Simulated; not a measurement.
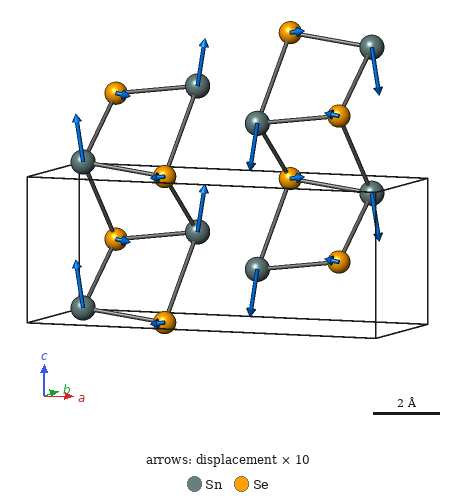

A relaxation of crystalline SnSe (set up in Pnma). The starting structure is drawn; blue arrows show the displacements (the part carried along by the change of the cell is left out), 10 times their true length.

Style: ball-and-stick. Shown: the cell of the calculation, repeated 1 × 1 × 2 with one cell outlined, slightly off an axis.

The run lets cell and atoms move.

All numbers below come from an electronic-structure code, Kohn-Sham DFT of a periodic cell, r2SCAN with D4, built-in PAW.

The input:
```yaml
crystal:
  lattice:
    - [11.42, 0.0, 0.0]
    - [0.0, 4.19, 0.0]
    - [0.0, 0.0, 4.46]
  atoms:
    - { symbol: Sn, position: [0.877, 0.75, 0.909] }
    - { symbol: Sn, position: [0.623, 0.25, 0.409] }
    - { symbol: Sn, position: [0.377, 0.75, 0.591] }
    - { symbol: Sn, position: [0.123, 0.25, 0.091] }
    - { symbol: Se, position: [0.643, 0.75, 0.984] }
    - { symbol: Se, position: [0.857, 0.25, 0.484] }
    - { symbol: Se, position: [0.143, 0.75, 0.516] }
    - { symbol: Se, position: [0.357, 0.25, 0.016] }
hamiltonian:
  xc: r2scan
  pseudopotentials: { kind: paw }
  dispersion: d4
kpoints:
  mp_grid: { grid: [3, 6, 6] }
scf:
  occupations: { method: fermi_dirac, width: 0.05 }
output:
  forces: true
  stress: true
  eigenvalues: true
relax:
  f_tol: 0.01
  max_steps: 40
  cell: { stress_tol: 0.05 }
```

Run as
```bash
dft run input.yaml --threads 4 --pin off --max-ram 11264MiB --backend cpu --events-out ev --progress --plain --runs-dir out
```

Which element moves most?

Answer. Tin: up to 0.15 Å, against 0.05 Å for selenium.

What did the optimiser do to the structure, and how much energy did it gain?

Answer. After 7 accepted moves (9 points after the start) the energy has fallen by 18.8 meV per atom. Largest force component: 0.2 eV/Å at the start, 0.00058 eV/Å at the end. Pressure: 1.05 GPa at the start and 0.01 GPa at the end. The line search rejected the trial step at point 5 of the run, counted from 0. The SCF was repeated once at an unchanged geometry on a basis and grid sized afresh for the cell, which shifted the energy by 0.1 meV per atom at most. The largest moves relative to the cell, 0.15 Å, are those of Sn atoms. Largest moves by element: Sn 0.15 Å, Se 0.05 Å. The drawn cell changes as follows: a 11.420 → 11.671 Å (+2.2 %), b 4.190 → 4.125 Å (−1.6 %), c 4.460 → 4.649 Å (+4.2 %); the volume changes by +4.9 %. Among the contacts that change: Se–Sn 3.319 → 3.514 Å, Se–Sn 2.834 → 2.768 Å, Se–Sn 2.693 → 2.753 Å. Among the angles between lasting bonds that change: Sn–Se–Sn 99.4° → 103.3°. The space group stays Pnma (No. 62). The run took 2.7 min on 4 threads of Arm Neoverse V2 (shared host), peak memory 1.5 GiB.
